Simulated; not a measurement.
Cell and atoms:

```
Cd Hg Te
1.0
     4.58959    0.00000    0.00000
    -2.29479    3.97470    0.00000
     0.00000    0.00000   22.46773
Cd Hg Te
3 3 6
Direct
  0.66667 0.33333 0.33316
  0.33333 0.66667 0.66649
  0.00000 0.00000 0.99983
  0.33333 0.66667 0.16668
  0.00000 0.00000 0.50001
  0.66667 0.33333 0.83334
  0.00000 0.00000 0.12482
  0.33333 0.66667 0.29201
  0.66667 0.33333 0.45815
  0.00000 0.00000 0.62535
  0.33333 0.66667 0.79149
  0.66667 0.33333 0.95868
```

**Describe what this structure looks like.**

Chemical formula CdHgTe2. The space group is R3m (No. 160); the lattice is rhombohedral (trigonal R). With Z = 3, the cell contains 3 Cd, 3 Hg, 6 Te. The polyhedra are CdTe4 tetrahedra and HgTe4 tetrahedra; they share corners. Each Cd atom is coordinated by four Te in a tetrahedral arrangement at 2.81 Å. Hg bonds to four Te in a tetrahedral arrangement at 2.81 Å. Te takes two kinds of site: 3a with three Hg and one Cd in a tetrahedral arrangement (2.81 Å to Hg, 2.81 Å to Cd); 3a with three Cd and one Hg in a tetrahedral arrangement (2.81 Å to Cd, 2.82 Å to Hg). The bonds build a three-dimensional framework.

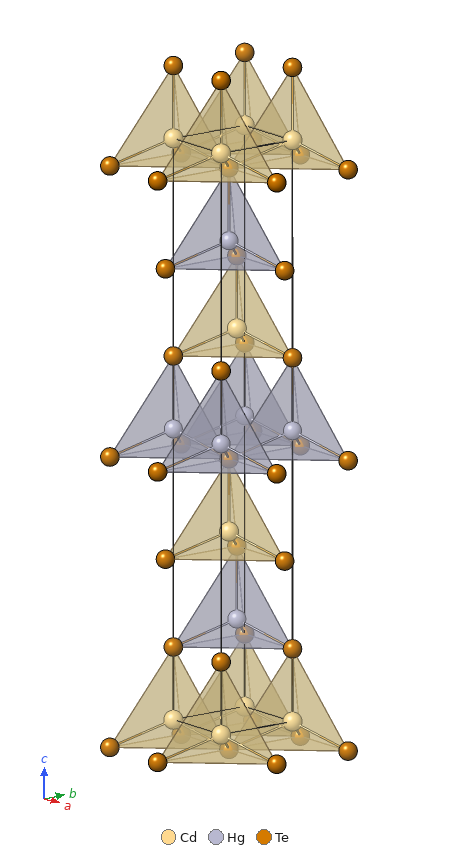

Shown here is a polyhedral view of the crystal, taken slightly off an axis. One conventional unit cell is framed, with atoms on its boundary repeated. Some atoms of the next cells are drawn as well.

It derives from a structure listed in the Materials Project. The cell was then strained or its atoms displaced on purpose. It was set up as input for a calculation with the program.

The PBEsol single point behind this (4 atoms in its input) was stopped at its time limit after 2.5 min of wall time on one thread (processor not recorded). The command was `dft run input.yaml --threads 1 --pin off --max-ram 1331MiB --backend cpu --events-out ev --progress --plain --runs-dir out`. The program was a development build.
